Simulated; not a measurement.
# WN2: a line through a two-coordinate scan

How does the energy of WN2 (P-6m2, No. 187; 3 atoms in the cell) vary with volume per atom at fixed shape, at shift of N2 along [0 0 1] = 0.034 Å?

Method: DFT PBE, scalar-relativistic, plane waves, PAW.

72 further runs of the same task are left out: 72 set aside as unsound or not needed.

### Step 1. The starting structure

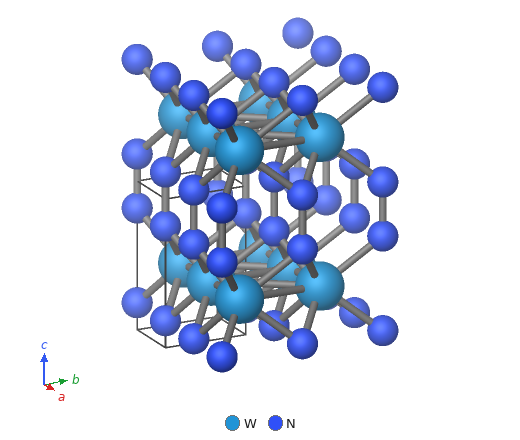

Start, viewed slightly off an axis; tungsten blue, nitrogen blue. 3×2×2 cells are drawn. Atoms on the faces are drawn again on the opposite ones.

Coordinates:

```xyz
3
Lattice="2.9253 0.0000 0.0000 -1.4626 2.5334 0.0000 0.0000 0.0000 3.9126" Properties=species:S:1:pos:R:3 pbc="T T T"
W     1.4626    0.8445    1.9563
N     0.0000    0.0000    3.2015
N     0.0000    0.0000    0.7111
```

It goes back to an entry of the Materials Project, which need not be the stable form.

It is the result of an earlier relaxation at this level (volume 9.66 Å³/atom; gap on the mesh: 1.11 eV).

### Step 2. What is varied

Atoms count from 1 in the order of the input.

The energy is mapped over a free internal coordinate and the cell.

The axes are (1) shift of N2 along [0 0 1], its symmetry partners moved as symmetry demands (measured in the relaxed cell): 11 values from −0.171 Å; (2) volume per atom at fixed shape: 11 values from 8.892 to 10.438 Å³.

Nothing else is relaxed (all other coordinates fixed). Energies count from the relaxed crystal. Points are written as (first, second).

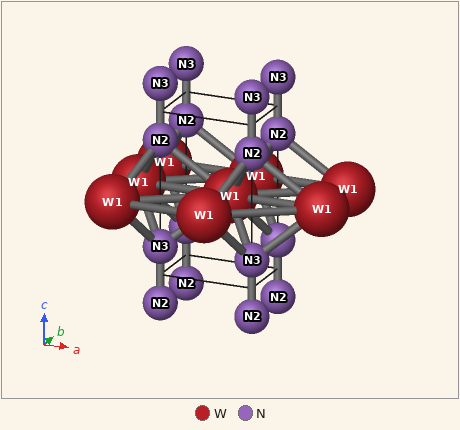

The geometry at (0.034 Å, 8.892 Å³).

### Step 3. Grid point (0.034 Å, 8.892 Å³)

input.yaml

```yaml
crystal:
  lattice:
    - [2.8451029402, 0.0, 0.0]
    - [-1.4225514701, 2.4639314226, 0.0]
    - [0.0, 0.0, 3.8053456244]
  atoms:
    - { symbol: W, position: [0.6666666667, 0.3333333333, 0.5] }
    - { symbol: "N", position: [1.0, 0.0, 0.8269935021] }
    - { symbol: "N", position: [1.0, 0.0, 0.1730064979] }
basis:
  ecutwfc: 520.0
kpoints:
  mp_grid: { grid: [12, 12, 8] }
hamiltonian:
  xc: pbe
scf:
  occupations: { method: gaussian, width: 0.05 }
output:
  forces: true
  stress: true
  eigenvalues: true
```

Run with:

```
$ dft run input.yaml --threads 1 --pin off --max-ram 2048MiB --backend cpu --events-out ev --progress --plain --runs-dir out
```

The log of the run, cut to the lines that bear on the results:

```text
Warning: RAYON_NUM_THREADS=1 ignored (pool sized by the plan → 1); use --threads N
[...]
Pseudopotentials: kind: paw
Pseudopotential: W, paw, valence charge 14, recommended cutoff 420 eV (normal), W.paw
Pseudopotential: N, paw, valence charge 5, recommended cutoff 420 eV (normal), N.paw
Functional definition: PBE
[...]
Crystal: 3 atoms, lattice volume = 26.676 Å³
Basis set: ecut = 520 eV, 711 PW (Γ), exchange–correlation on 48×48×60 points (8 copies of the dense FFT grid, shifted against one another)
Bands: 16, of which v1, the nominal top of the filled ones, is band 12 counted from 1 (11 counted from 0)
Symmetry: 12 space group operations
Space group: P-6m2 (ITA 187), of the structure as read, at distance tolerance 3.0e-5 Å
k-points: 95 of 1152 (time reversal used)
[...]
SCF iter   1: F=—  HF=-11153.315381 eV  |F-HF|=—  |Δ(HF+E_count)|=         —  Δρ=1.46e-2  dr2=3.36e-2  ethr=1.77e-3  ⟨swp⟩=6.0  Hψ=8205  notcnv=0
[...]
SCF iter   6: F=-11153.312488 eV  HF=-11153.312488 eV  |F-HF|=6.06e-10  |Δ(HF+E_count)|=   4.11e-9  Δρ=4.05e-6  dr2=2.45e-9  ethr=2.11e-10  ⟨swp⟩=3.3  Hψ=6100  notcnv=0
[...]
SCF converged after 6 iterations
Free energy (F): -11153.312488 eV
[...]
E sigma→0 (E₀):  -11153.312488 eV
Fermi energy:    20.047115 eV
[...]
--- Forces (eV/Å), atoms counted from 1 ---
  atom   1  W      0.00000000     0.00000000    -0.00000000
  atom   2  N      0.00000000    -0.00000000    -2.62377922
  atom   3  N      0.00000000     0.00000000     2.62377922
[...]
--- Stress (GPa, compression-positive) ---
       26.871933      -0.000000      -0.000000
        0.000000      26.871933      -0.000000
       -0.000000      -0.000000      54.203212
  P = ⅓ Tr σ = 35.9824 GPa (359.824 kbar)
--- Band table (eV; the first three rows and the last of 95) ---
  k-point 0: bands = ["-55.1911", "-19.5224", "-19.1717", "-19.1717", "-2.7158", "7.4189", "7.5313", "12.7732", "12.7732", "17.4691", "17.4691", "17.7183", "20.4311", "20.4311", "23.1748", "24.1266"]
[...]
```

Wall time 2.5 s (1 thread of Intel Xeon 6975P-C (Granite Rapids), shared host); peak memory 0.4 GiB.

On the map this point reads 105 meV/atom.

### Step 4. Point (0.034 Å, 9.046 Å³)

input.yaml: that of step 3 with these lines changed.

```diff
@@ -2,5 +2,5 @@
   lattice:
-    - [2.8451029402, 0.0, 0.0]
-    - [-1.4225514701, 2.4639314226, 0.0]
-    - [0.0, 0.0, 3.8053456244]
+    - [2.8614337434, 0.0, 0.0]
+    - [-1.4307168717, 2.478074313, 0.0]
+    - [0.0, 0.0, 3.827188191]
   atoms:
```

Run with:

```
$ dft run input.yaml --threads 1 --pin off --max-ram 2048MiB --backend cpu --events-out ev --progress --plain --runs-dir out
```

The log of the run, cut to the lines that bear on the results:

```text
[...]
SCF converged after 6 iterations
Free energy (F): -11153.403824 eV
[...]
E sigma→0 (E₀):  -11153.403824 eV
Fermi energy:    19.634033 eV
[...]
--- Forces (eV/Å), atoms counted from 1 ---
  atom   1  W     -0.00000000     0.00000000     0.00000000
  atom   2  N     -0.00000000     0.00000000    -2.54943067
  atom   3  N     -0.00000000     0.00000000     2.54943067
[...]
--- Stress (GPa, compression-positive) ---
       19.632434       0.000000       0.000000
        0.000000      19.632434       0.000000
        0.000000       0.000000      43.202537
  P = ⅓ Tr σ = 27.4891 GPa (274.891 kbar)
--- Band table (eV; the first three rows and the last of 95) ---
  k-point 0: bands = ["-55.6191", "-19.9246", "-19.6069", "-19.6069", "-2.9259", "7.1419", "7.1722", "12.4867", "12.4867", "17.1022", "17.1022", "17.3572", "20.0144", "20.0144", "22.7274", "23.6438"]
[...]
```

Wall time 2.4 s (1 thread of Intel Xeon 6975P-C (Granite Rapids), shared host); peak memory 0.42 GiB.

Energy on the map's scale: 74 meV/atom.

### Step 5. A run with other settings

input.yaml: that of step 4 with these lines changed.

```diff
@@ -15,7 +15,12 @@
   xc: pbe
+  pseudopotentials: { kind: nc }
 scf:
   occupations: { method: gaussian, width: 0.05 }
+  max_iter: 100
 output:
   forces: true
+  eigenvalues: true
   stress: true
-  eigenvalues: true
+magnetization:
+  spin_polarized: true
+  spin_orbit: true
```

Run with:

```
$ dft run input.yaml --threads 1 --pin off --max-ram 2048MiB --backend cpu --events-out ev --progress --plain --runs-dir out
```

The log of the run:

```text
Error: 2 input errors — fix all and re-run
  1. inconsistent input (magnetization.spin_orbit, magnetization.noncollinear): true requires noncollinear: true — spin–orbit coupling acts on 2-spinor wavefunctions; set both flags
  2. inconsistent input (magnetization.spin_orbit, hamiltonian.pseudopotentials.kind): true requires a fully-relativistic hamiltonian.pseudopotentials.kind (nc_fr or paw_fr), or kind: all_electron without datasets and paw, which then solves Dirac's equation on LAPW. paw_fr resolves this project's PAW files (source: dft) by j as it reads them
```

It took 0.02 s on 1 thread of Intel Xeon 6975P-C (Granite Rapids), shared host; peak memory 0.042 GiB.

### Step 6. Reading the log

Nothing was computed: the input was turned down at the start. The line that matters: «2 input errors — fix all and re-run 1. inconsistent input (magnetization.spin_orbit, magnetization.noncollinear): true requires noncollinear: true — spin–orbit coupling acts on 2-spinor wavefunctions; set both flags»

In the input, magnetization.spin_orbit is true. Spin-orbit coupling was asked of a set-up that can't carry it.

Fix: delete magnetization.spin_orbit (the default then holds).

### Step 7. The run at (0.034 Å, 9.356 Å³)

input.yaml: that of step 4 with these lines changed.

```diff
@@ -2,5 +2,5 @@
   lattice:
-    - [2.8614337434, 0.0, 0.0]
-    - [-1.4307168717, 2.478074313, 0.0]
-    - [0.0, 0.0, 3.827188191]
+    - [2.8937537478, 0.0, 0.0]
+    - [-1.4468768739, 2.5060642578, 0.0]
+    - [0.0, 0.0, 3.8704164291]
   atoms:
```

Run with:

```
$ dft run input.yaml --threads 1 --pin off --max-ram 2048MiB --backend cpu --events-out ev --progress --plain --runs-dir out
```

The log of the run, cut to the lines that bear on the results:

```text
[...]
SCF converged after 6 iterations
Free energy (F): -11153.518499 eV
[...]
E sigma→0 (E₀):  -11153.518499 eV
Fermi energy:    18.839449 eV
[...]
--- Forces (eV/Å), atoms counted from 1 ---
  atom   1  W     -0.00000000    -0.00000000     0.00000000
  atom   2  N      0.00000000    -0.00000000    -2.40449175
  atom   3  N      0.00000000    -0.00000000     2.40449175
[...]
--- Stress (GPa, compression-positive) ---
        6.874402       0.000000      -0.000000
        0.000000       6.874402       0.000000
       -0.000000       0.000000      23.623730
  P = ⅓ Tr σ = 12.4575 GPa (124.575 kbar)
--- Band table (eV; the first three rows and the last of 95) ---
  k-point 0: bands = ["-56.4442", "-20.7029", "-20.4441", "-20.4441", "-3.3269", "6.3992", "6.7018", "11.9363", "11.9363", "16.3969", "16.3969", "16.6624", "19.2125", "19.2125", "21.8629", "22.7146"]
[...]
```

Wall time 2.3 s (1 thread of Intel Xeon 6975P-C (Granite Rapids), shared host); peak memory 0.41 GiB.

That is 36 meV/atom from the zero.

### Step 8. Grid point (0.034 Å, 9.510 Å³)

input.yaml: that of step 7 with these lines changed.

```diff
@@ -2,5 +2,5 @@
   lattice:
-    - [2.8937537478, 0.0, 0.0]
-    - [-1.4468768739, 2.5060642578, 0.0]
-    - [0.0, 0.0, 3.8704164291]
+    - [2.9095445103, 0.0, 0.0]
+    - [-1.4547722551, 2.5197394593, 0.0]
+    - [0.0, 0.0, 3.8915366874]
   atoms:
```

Run with:

```
$ dft run input.yaml --threads 1 --pin off --max-ram 2048MiB --backend cpu --events-out ev --progress --plain --runs-dir out
```

The log of the run, cut to the lines that bear on the results:

```text
Warning: RAYON_NUM_THREADS=1 ignored (pool sized by the plan → 1); use --threads N
[...]
Pseudopotentials: kind: paw
Pseudopotential: W, paw, valence charge 14, recommended cutoff 420 eV (normal), W.paw
Pseudopotential: N, paw, valence charge 5, recommended cutoff 420 eV (normal), N.paw
Functional definition: PBE
[...]
Crystal: 3 atoms, lattice volume = 28.530 Å³
Basis set: ecut = 520 eV, 759 PW (Γ), exchange–correlation on 48×48×60 points (8 copies of the dense FFT grid, shifted against one another)
Bands: 16, of which v1, the nominal top of the filled ones, is band 12 counted from 1 (11 counted from 0)
Symmetry: 12 space group operations
Space group: P-6m2 (ITA 187), of the structure as read, at distance tolerance 3.1e-5 Å
k-points: 95 of 1152 (time reversal used)
[...]
SCF iter   1: F=—  HF=-11153.546203 eV  |F-HF|=—  |Δ(HF+E_count)|=         —  Δρ=1.20e-2  dr2=2.87e-2  ethr=1.77e-3  ⟨swp⟩=6.1  Hψ=8143  notcnv=0
[...]
SCF iter   6: F=-11153.544835 eV  HF=-11153.544835 eV  |F-HF|=4.31e-10  |Δ(HF+E_count)|=   4.12e-8  Δρ=3.51e-6  dr2=1.67e-9  ethr=2.64e-10  ⟨swp⟩=3.2  Hψ=6086  notcnv=0
[...]
SCF converged after 6 iterations
Free energy (F): -11153.544835 eV
[...]
E sigma→0 (E₀):  -11153.544835 eV
Fermi energy:    18.462003 eV
[...]
--- Forces (eV/Å), atoms counted from 1 ---
  atom   1  W      0.00000000    -0.00000000     0.00000000
  atom   2  N      0.00000000    -0.00000000    -2.33490277
  atom   3  N      0.00000000    -0.00000000     2.33490277
[...]
--- Stress (GPa, compression-positive) ---
        1.337406       0.000000       0.000000
        0.000000       1.337406      -0.000000
        0.000000      -0.000000      15.038092
  P = ⅓ Tr σ = 5.9043 GPa (59.043 kbar)
--- Band table (eV; the first three rows and the last of 95) ---
  k-point 0: bands = ["-56.8370", "-21.0745", "-20.8417", "-20.8417", "-3.5161", "6.0492", "6.4802", "11.6752", "11.6752", "16.0621", "16.0621", "16.3323", "18.8314", "18.8314", "21.4504", "22.2730"]
[...]
```

It took 2.3 s on 1 thread of Intel Xeon 6975P-C (Granite Rapids), shared host; peak memory 0.41 GiB.

On the map this point reads 27 meV/atom.

### Step 9. Point (0.034 Å, 9.665 Å³)

input.yaml: that of step 8 with these lines changed.

```diff
@@ -2,5 +2,5 @@
   lattice:
-    - [2.9095445103, 0.0, 0.0]
-    - [-1.4547722551, 2.5197394593, 0.0]
-    - [0.0, 0.0, 3.8915366874]
+    - [2.9252609854, 0.0, 0.0]
+    - [-1.4626304927, 2.533350326, 0.0]
+    - [0.0, 0.0, 3.9125575858]
   atoms:
```

Run with:

```
$ dft run input.yaml --threads 1 --pin off --max-ram 2048MiB --backend cpu --events-out ev --progress --plain --runs-dir out
```

The log of the run, cut to the lines that bear on the results:

```text
[...]
SCF converged after 6 iterations
Free energy (F): -11153.553064 eV
[...]
E sigma→0 (E₀):  -11153.553064 eV
Fermi energy:    18.093148 eV
[...]
--- Forces (eV/Å), atoms counted from 1 ---
  atom   1  W      0.00000000    -0.00000000     0.00000000
  atom   2  N      0.00000000    -0.00000000    -2.26653480
  atom   3  N      0.00000000    -0.00000000     2.26653480
[...]
--- Stress (GPa, compression-positive) ---
       -3.756874       0.000000       0.000000
        0.000000      -3.756874       0.000000
        0.000000       0.000000       7.083879
  P = ⅓ Tr σ = -0.1433 GPa (-1.433 kbar)
--- Band table (eV; the first three rows and the last of 95) ---
  k-point 0: bands = ["-57.2212", "-21.4389", "-21.2303", "-21.2303", "-3.7001", "5.7088", "6.2648", "11.4202", "11.4202", "15.7350", "15.7350", "16.0095", "18.4589", "18.4589", "21.0461", "21.8414"]
[...]
```

Run time: 2.3 s. Hardware: 1 thread of Intel Xeon 6975P-C (Granite Rapids), shared host; peak memory 0.42 GiB.

That is 24 meV/atom from the zero.

(Continued in part 2 of 2.)
